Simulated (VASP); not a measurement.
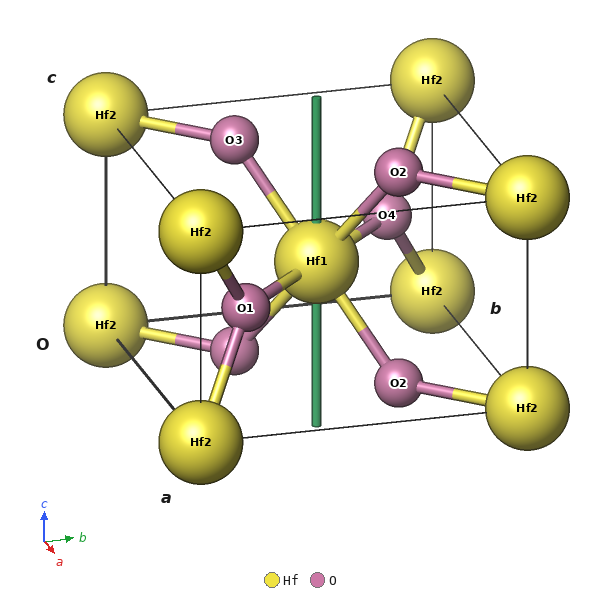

For HfO2, coordinates from a relaxation with VASP Kohn-Sham DFT of a periodic cell, PBE, VASP PAW PBE potentials, recommended (VASP): the coloured rod is the axis of a symmetry operation of the crystal. The drawing is computed from the coordinates (standard cell, symmetry found to 0.002 Å).

a = 4.858 Å, b = 4.858 Å, c = 3.224 Å, α = 90.00°, β = 90.00°, γ = 90.00°.

```json
{"atom": "Hf1", "x": "0.5000", "y": "0.5000", "z": "0.5000"}
{"atom": "Hf2", "x": "0.0000", "y": "0.0000", "z": "0.0000"}
{"atom": "O1", "x": "0.8053", "y": "0.1947", "z": "0.5000"}
{"atom": "O2", "x": "0.6947", "y": "0.6947", "z": "0.0000"}
{"atom": "O3", "x": "0.3053", "y": "0.3053", "z": "0.0000"}
{"atom": "O4", "x": "0.1947", "y": "0.8053", "z": "0.5000"}
```

Take the operation x, y, z → −x+1, −y+1, z.

**What kind of operation is it, and where does it lie?**

It is a 2-fold rotation, about the line along [0 0 1] through (1/2, 1/2, 1/2).

**Onto which atom does it carry each atom (up to whole multiples of a, b and c)?**

Hf1 → Hf1, Hf2 → Hf2, O1 → O4, O2 → O3, O3 → O2, O4 → O1.

**What is the crystal's space group?**

P4_2/mnm, No. 136.

Run time: the PBE cell relaxation behind this (6 atoms in its input) took 10 min of wall time on one MPI rank of Intel Xeon Platinum 8488C (Sapphire Rapids). Command: `mpirun -np 1 vasp_std > vasp.out`. The host was shared, so the time is rough.
